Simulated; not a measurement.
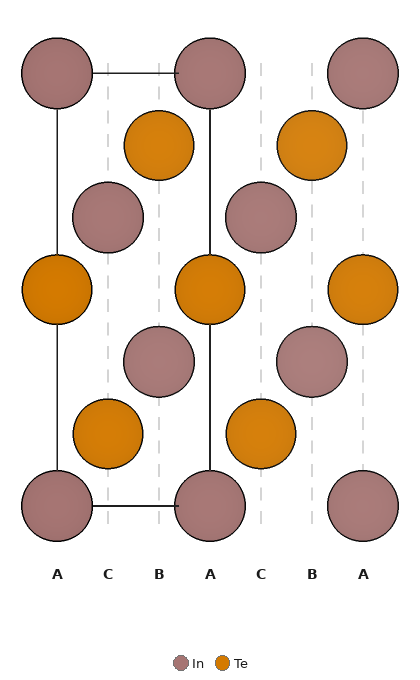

The picture looks along a close-packed row of the hexagonal mesh; [111] points upwards. The dashed lines mark the three columns A (0, 0), B (1/3, 2/3) and C (2/3, 1/3). The box is the hexagonal cell of the face-centred cubic lattice. The sequence starts with the first layer at or above the cell's origin.

InTe: the geometry relaxed at a target pressure of 60 GPa with DFT r2SCAN, scalar-relativistic, plane waves, PAW.

Give the sequence of layers in one repeat, with element and column.

Answer. In(A) – Te(C) – In(B) – Te(A) – In(C) – Te(B) (six layers in 9.31 Å).

How are the Te layers alone stacked?

Answer. Te layers alone: CAB, the cubic close-packed type.

Which positions between or in the Te layers do the other atoms fill?

Answer. In: three octahedral sites in each hexagonal cell.

Heights of the layers:

```csv
layer,atoms (column),height (Å),to next (Å)
1,In(A),0.00,1.55
2,Te(C),1.55,1.55
3,In(B),3.10,1.55
4,Te(A),4.66,1.55
5,In(C),6.21,1.55
6,Te(B),7.76,1.55
```

Run time: the run behind this (2 atoms in its input) needed 67 s (wall time) on one thread (processor not recorded). The program was a development build.
